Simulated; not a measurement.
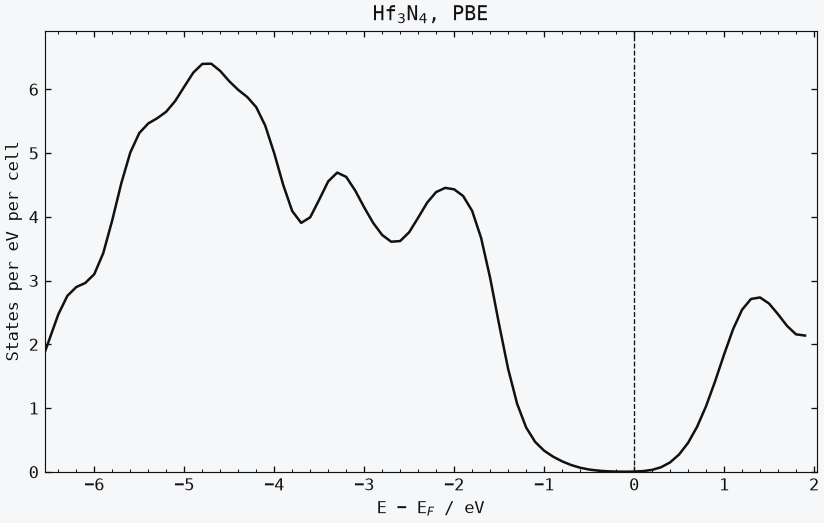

Density of states. Energies are counted from the Fermi level. The DOS curve is built from the levels of the k mesh with Gaussians 0.55 eV wide, which also blur the band edges; ripples of that width can come from the mesh.

System: Hf3N4, space group R-3m, 7 atoms in the primitive cell, relaxed with r2SCAN.

Space group R-3m:H (No. 166). a = 3.395 Å, b = 3.395 Å, c = 25.240 Å, α = 90.00°, β = 90.00°, γ = 120.00°
```tsv
atom	site	symmetry	x	y	z
Hf	6c	3m	0.3333	0.6667	0.8885
Hf	3a	-3m	0.0000	0.0000	0.0000
N	6c	3m	0.6667	0.3333	0.9552
N	6c	3m	0.0000	0.0000	0.8678
```

Computed with an electronic-structure code: PBE, built-in PAW set, no spin polarisation, no spin-orbit coupling, 8×8×8 k mesh, 420 eV cutoff.

**Is there a gap at the Fermi level, and how wide?**

There is a gap; over the k points computed it is 1.13 eV (indirect; the smallest direct gap on the k mesh is 1.61 eV).

Spin-orbit coupling is left out, which matters for Hf. LDA, GGA and most meta-GGA functionals understate gaps. The cell is at 4 GPa in this functional. The cell comes from a database of computed structures, and whether it is the stable form of this composition wasn't checked.

The PBE band structure behind this (7 atoms in its input) took 19 s of wall time on 4 threads of Intel Xeon at 2.5 GHz (Skylake/Cascade Lake), with a peak memory of 0.63 GiB. The command was `dft run input.yaml --threads 4 --pin off --max-ram 6451MiB --backend cpu --events-out ev --progress --plain --runs-dir out`. The host was shared, and the program was a development build.
